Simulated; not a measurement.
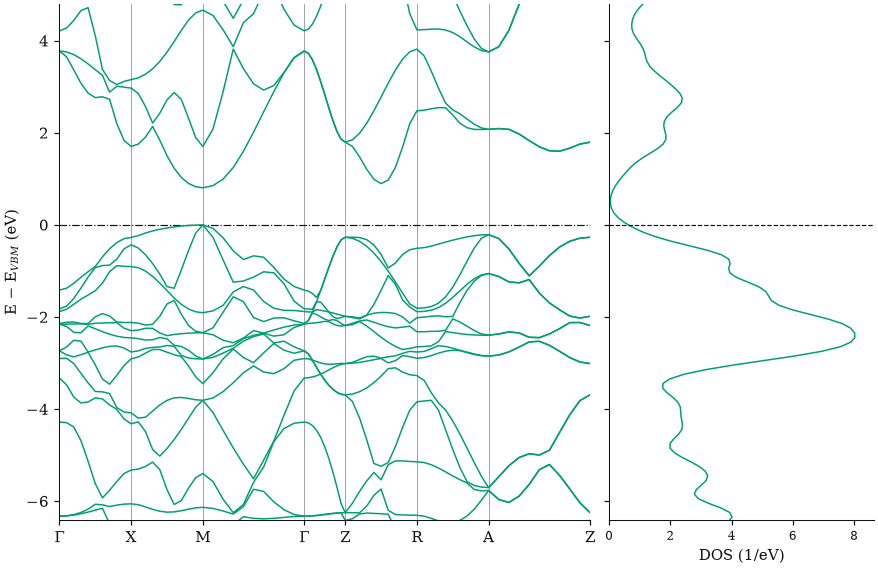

Band structure and density of states. Energies are counted from the top of the valence band. The path runs straight from each named point to the next. The DOS curve is built from the levels of the k mesh with Gaussians 0.55 eV wide, which also blur the band edges; ripples of that width can come from the mesh.

Q: Which of these calculations gave it?
A. Al2O3, space group P-3m1 (No. 164), 5 atoms in the cell (a = 3.017 Å, c = 7.575 Å (hexagonal axes)); HSE06
B. PtS, space group P4_2/mmc, 4 atoms in the cell (a = 3.494 Å, c = 6.116 Å (tetragonal axes)); r2SCAN
C. zincblende AlAs, space group F-43m (No. 216), 2 atoms in the primitive cell (cubic a = 5.661 Å); r2SCAN0

A: B. A semiconductor. The gap along this path is 0.81 eV and direct: both edges lie at M. Two bands meet at the valence-band top at M: it is doubly degenerate (spin aside). The top valence band spans 1.6 eV and the lowest conduction band 3.0 eV. A primitive tetragonal lattice: the path Γ–X–M–Γ–Z–R–A–Z runs through the special points of its Brillouin zone.

Computed with an electronic-structure code: r2SCAN, all-electron LAPW, no spin polarisation, no spin-orbit coupling, 8×8×5 k mesh, Fermi-Dirac smearing of 0.05 eV.

Spin-orbit coupling is left out, which matters for Pt. LDA, GGA and most meta-GGA functionals understate gaps. The cell comes from a database of computed structures, and whether it is the stable form of this composition wasn't checked.

Wall time of the runs: r2SCAN band structure (4 atoms), 40 s on 2 threads of Intel Xeon Platinum 8259CL (Skylake/Cascade Lake); HSE06 band structure (5 atoms), 93 s on one NVIDIA H100 GPU, with 2 threads of AMD EPYC 7R13 (Zen 3); r2SCAN0 band structure (2 atoms), 6.9 min on 2 threads of Intel Xeon at 2.5 GHz (Skylake/Cascade Lake). Each time covers all that its run computed. The hosts were shared, so the times are rough. The program was a development build.
